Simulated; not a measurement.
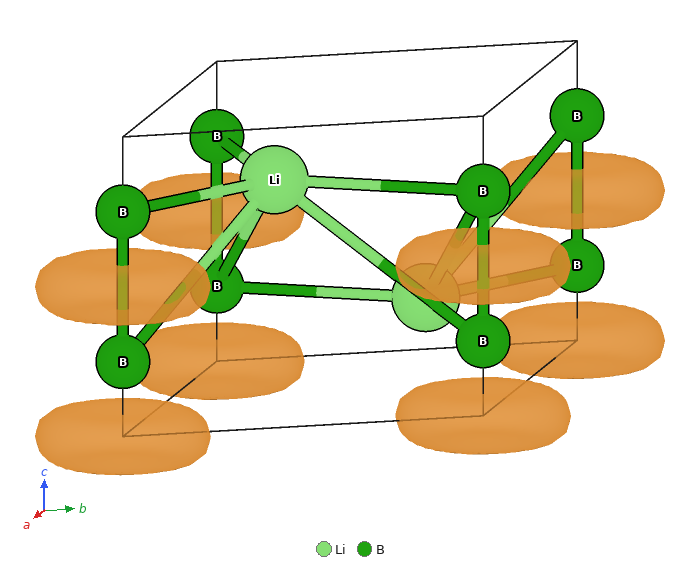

Figure 1: LiB. Isosurface of the electron localisation function at 0.8 (orange), seen slightly off an axis. Core shells and regions of very low density are left out. Sticks mark near contacts.

Space group P6₃/mmc; a cell that goes back to a database of computed crystals (as listed there, or changed since), not necessarily the ambient phase; computed pressure about 15 GPa in this cell.

These are results of an electronic-structure code, DFT PBEsol, scalar-relativistic, plane waves, PAW, not measurements.

Identify the bonds, lone pairs and shells in this picture.

Answer. At this value the surface marks out two regions between bonded B–B atoms, counted in one cell of 4 atoms. Any copies at cell faces, edges or corners count once. Along the contacts the grid gives the following. B–B (1.51 Å): the ELF peaks at about 0.90 between the atoms. Li–B (2.13 Å): the ELF peaks at about 0.60 in the valence shell of B, 0.9 Å from its nucleus, and is about 0.50 at the midpoint.

The PBEsol cell relaxation behind this (4 atoms in its input) took 22 s of wall time on one thread of Intel Xeon Platinum 8488C (Sapphire Rapids), with a peak memory of 0.42 GiB. The host was shared, so the time is rough. The program was a development build.
